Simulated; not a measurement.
System: Al3Ru2.

Input file:

```
crystal:
  lattice:
    - [-1.538900875, 1.538900875, 7.14310203]
    - [1.538900875, -1.538900875, 7.14310203]
    - [1.538900875, 1.538900875, -7.14310203]
  atoms:
    - { symbol: Ru, position: [0.39413143, 0.39413143, 0.0] }
    - { symbol: Ru, position: [0.60586857, 0.60586857, 0.0] }
    - { symbol: Al, position: [0.19381538, 0.19381538, 0.0] }
    - { symbol: Al, position: [0.80618462, 0.80618462, 0.0] }
    - { symbol: Al, position: [0.0, 0.0, 0.0] }
hamiltonian:
  xc: pbesol
  pseudopotentials: { kind: paw }
kpoints:
  mp_grid: { grid: [12, 12, 12] }
scf:
  occupations: { method: fermi_dirac, width: 0.05 }
output:
  forces: true
  stress: true
  eigenvalues: true
  write_density: true
  write_potential: true
  elf: true
  volumetric_format: npy
relax:
  f_tol: 0.01
  max_steps: 40
  cell: { stress_tol: 0.05 }
```

Command:

```sh
dft run input.yaml --threads 2 --pin off --max-ram 5632MiB --backend cpu --events-out ev --progress --plain --runs-dir out
```

Below, planes, directions and counts refer to the conventional cell (a = 3.07 Å, b = 3.07 Å, c = 14.27 Å, α = 90.00°, β = 90.00°, γ = 90.00°).

The fields are those of the run's last geometry, not of the input's.

Space group I4/mmm; a cell that goes back to a database of computed crystals (as listed there, or changed since), not necessarily the ambient phase.

Method: Kohn-Sham DFT of a periodic cell, PBEsol, built-in PAW.

What can the converged valence pseudo-density and electron localisation function tell about the bonding?

Answer. Al–Ru (2.51 Å): the density is about 0.42 e/Å³ at the midpoint; the ELF is about 0.40 at the midpoint.
Al–Al (2.70 Å): ρ is about 0.22 e/Å³ halfway; the ELF reaches about 0.50 near the midpoint.
Al–Ru (2.64 Å): the density is about 0.33 e/Å³ at the midpoint; the ELF is about 0.40 at the midpoint.
Al–Al (2.77 Å): the density is about 0.23 e/Å³ at the midpoint; the ELF is about 0.45 at the midpoint.

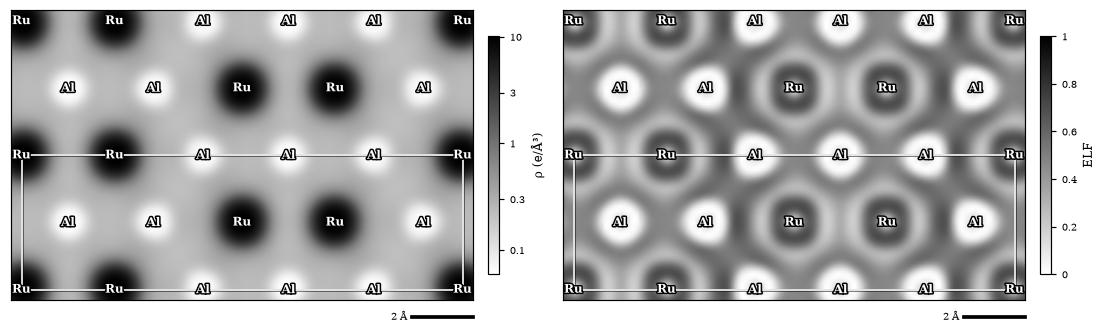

Computed valence pseudo-density and electron localisation function on the (110) plane of the conventional cell, in this order. 

In a PAW calculation such maps are meaningful between the atoms, not at the nuclei.
